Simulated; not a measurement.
# Geometry relaxation of Mo14S27 (charge −1) (part 5 of 5)

Mo14S27 (defect cell, 41 atoms in the cell, total charge −1); DFT r2SCAN, scalar-relativistic, plane waves, PAW, spin-polarised; cutoff 500 eV, 2×2×2 k-mesh, Gaussian smearing of 0.01 eV, collinear spins. The structure derives from a Materials Project entry. It belongs to a series of runs on one base structure; here: S vacancy (site f), charge -1, atoms relaxed at the host's cell, started again with a moment of 3 μB.

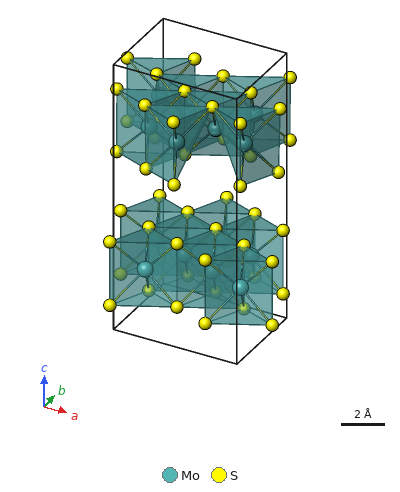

**Figure 1.** The geometry at step 2 of the log (polyhedral view of the cell of the calculation, seen slightly off an axis; polyhedra are completed across the faces of the cell).

Trajectory as extended XYZ (Å, eV, eV/Å), 2 frames, from step=1 to step=2
```
41
Lattice="-1.5921 -8.2730 0.0000 7.9607 2.7577 0.0000 0.0000 0.0000 12.9904" Properties=species:S:1:pos:R:3:forces:R:3 step=1 energy=-94031.29051
Mo    1.5957   -4.5922    3.2433   -0.0003  -0.0002  -0.0012
Mo    4.7801   -4.5926    3.2492   -0.0002   0.0000  -0.0011
Mo    3.1876   -1.8346    3.2486    0.0000  -0.0002  -0.0012
Mo    0.0040   -7.3498    3.2491    0.0001   0.0002  -0.0011
Mo    6.3726   -1.8343    3.2489    0.0005   0.0001  -0.0010
Mo    4.7801    0.9233    3.2489    0.0000   0.0000  -0.0012
Mo    0.0039   -1.8345    3.2486   -0.0001  -0.0002  -0.0013
Mo    0.0348   -3.6384    9.7831   -0.0142  -0.0127  -0.0219
Mo    3.1252   -3.7072    9.7410    0.0176  -0.0088  -0.0085
Mo    1.5969   -0.9262    9.7288    0.0030  -0.0082  -0.0021
Mo    6.3698   -3.6667    9.7116   -0.0011  -0.0010   0.0001
Mo    4.7819   -0.9245    9.7076    0.0001  -0.0040  -0.0016
Mo    1.6333   -6.4273    9.7880    0.0065   0.0119  -0.0149
Mo    6.3613    1.8411    9.7229    0.0001   0.0021   0.0036
S     4.7153   -4.6018    8.1733   -0.0001  -0.0003   0.0051
S     3.1466   -1.8936    8.1682    0.0007  -0.0019   0.0077
S     0.0470   -7.3052    8.1963   -0.0014   0.0002  -0.0021
S     6.4502   -1.8182    8.1817    0.0033  -0.0009   0.0027
S     4.7567    0.9658    8.1673   -0.0008   0.0011   0.0002
S     0.0363   -1.8598    8.1737   -0.0031  -0.0060   0.0107
S     0.0060   -3.6737    4.8016    0.0004  -0.0002  -0.0003
S     3.1856   -3.6744    4.8012   -0.0003  -0.0003  -0.0003
S     1.5959   -0.9154    4.8036    0.0000  -0.0001   0.0000
S     6.3726   -3.6728    4.8041    0.0000   0.0001  -0.0003
S     4.7801   -0.9153    4.8035   -0.0001  -0.0001   0.0000
S     1.5959   -6.4282    4.8018    0.0001   0.0006  -0.0003
S     6.3722    1.8420    4.8038    0.0000  -0.0002  -0.0006
S     1.5831   -4.6013   11.3048   -0.0012   0.0014   0.0096
S     4.7583   -4.5789   11.2660   -0.0040   0.0077   0.0004
S     3.1963   -1.8602   11.2659   -0.0058   0.0066  -0.0003
S    -0.0089   -7.3502   11.2827    0.0029   0.0012   0.0025
S     6.3656   -1.8401   11.2703   -0.0026   0.0020   0.0058
S     4.7871    0.8911   11.2895   -0.0068   0.0002   0.0025
S    -0.0058   -1.8207   11.2994    0.0074   0.0099   0.0076
S     0.0023   -3.6722    1.6919   -0.0001   0.0001   0.0003
S     3.1894   -3.6723    1.6921    0.0003   0.0001   0.0003
S     1.5960   -0.9150    1.6940   -0.0001   0.0000   0.0006
S     6.3720   -3.6731    1.6949    0.0000   0.0000   0.0003
S     4.7801   -0.9155    1.6944   -0.0001   0.0000   0.0006
S     1.5960   -6.4323    1.6918    0.0000   0.0000   0.0004
S     6.3723    1.8425    1.6944   -0.0001  -0.0001   0.0002
41
Lattice="-1.5921 -8.2730 0.0000 7.9607 2.7577 0.0000 0.0000 0.0000 12.9904" Properties=species:S:1:pos:R:3:forces:R:3 step=2 energy=-94031.29051
Mo    1.5957   -4.5922    3.2433   -0.0003  -0.0002  -0.0012
Mo    4.7801   -4.5926    3.2492   -0.0002   0.0000  -0.0011
Mo    3.1876   -1.8346    3.2486    0.0000  -0.0002  -0.0012
Mo    0.0040   -7.3498    3.2491    0.0001   0.0002  -0.0010
Mo    6.3726   -1.8343    3.2489    0.0005   0.0001  -0.0010
Mo    4.7801    0.9233    3.2489    0.0000   0.0000  -0.0012
Mo    0.0039   -1.8345    3.2486   -0.0001  -0.0002  -0.0013
Mo    0.0348   -3.6384    9.7831   -0.0139  -0.0127  -0.0220
Mo    3.1252   -3.7072    9.7410    0.0172  -0.0088  -0.0086
Mo    1.5969   -0.9262    9.7288    0.0029  -0.0083  -0.0020
Mo    6.3698   -3.6667    9.7116   -0.0011  -0.0010   0.0001
Mo    4.7819   -0.9245    9.7076    0.0001  -0.0040  -0.0016
Mo    1.6333   -6.4273    9.7880    0.0066   0.0120  -0.0149
Mo    6.3613    1.8411    9.7229    0.0001   0.0021   0.0037
S     4.7153   -4.6018    8.1733   -0.0001  -0.0003   0.0052
S     3.1466   -1.8936    8.1682    0.0007  -0.0020   0.0078
S     0.0470   -7.3052    8.1963   -0.0014   0.0002  -0.0021
S     6.4502   -1.8182    8.1817    0.0033  -0.0009   0.0028
S     4.7567    0.9658    8.1673   -0.0008   0.0011   0.0002
S     0.0363   -1.8598    8.1737   -0.0031  -0.0061   0.0108
S     0.0060   -3.6737    4.8016    0.0004  -0.0002  -0.0002
S     3.1856   -3.6744    4.8012   -0.0003  -0.0003  -0.0003
S     1.5959   -0.9154    4.8036    0.0000  -0.0001   0.0000
S     6.3726   -3.6728    4.8041    0.0000   0.0001  -0.0003
S     4.7801   -0.9153    4.8035   -0.0001  -0.0001   0.0000
S     1.5959   -6.4282    4.8018    0.0001   0.0006  -0.0002
S     6.3722    1.8420    4.8038    0.0000  -0.0002  -0.0006
S     1.5831   -4.6013   11.3048   -0.0012   0.0014   0.0096
S     4.7583   -4.5789   11.2660   -0.0041   0.0078   0.0004
S     3.1963   -1.8602   11.2659   -0.0058   0.0065  -0.0003
S    -0.0089   -7.3502   11.2827    0.0029   0.0013   0.0025
S     6.3656   -1.8401   11.2703   -0.0026   0.0021   0.0058
S     4.7871    0.8911   11.2895   -0.0069   0.0002   0.0025
S    -0.0058   -1.8207   11.2994    0.0073   0.0098   0.0075
S     0.0023   -3.6722    1.6919   -0.0002   0.0001   0.0003
S     3.1894   -3.6723    1.6921    0.0003   0.0001   0.0003
S     1.5960   -0.9150    1.6940   -0.0001   0.0000   0.0006
S     6.3720   -3.6731    1.6949    0.0000   0.0000   0.0003
S     4.7801   -0.9155    1.6944   -0.0001   0.0000   0.0006
S     1.5960   -6.4323    1.6918    0.0000   0.0000   0.0004
S     6.3723    1.8425    1.6944   -0.0001  -0.0001   0.0002
```

Summary

```json
{"quantity": "outcome", "value": "converged"}
{"quantity": "electrons treated", "value": "359"}
{"quantity": "free energy", "value": "−94031.2905 eV"}
{"quantity": "Fermi energy", "value": "10.371 eV"}
{"quantity": "gap on the k-point mesh", "value": "0.31 eV"}
{"quantity": "net moment of the cell", "value": "1.00 μB"}
{"quantity": "integrated absolute moment", "value": "1.92 μB"}
{"quantity": "final volume", "value": "798.49 Å³"}
{"quantity": "largest force (length of the vector) at the end", "value": "0.029 eV/Å"}
{"quantity": "hardware", "value": "8 threads of AMD EPYC (Zen 3), 189 GiB of memory available, shared host"}
{"quantity": "wall time", "value": "4.2 min (CPU time 32 min)"}
{"quantity": "peak memory", "value": "10 GiB"}
```

The electronic state found may not be the lowest one. The program warns: starting moments were lost or changed.
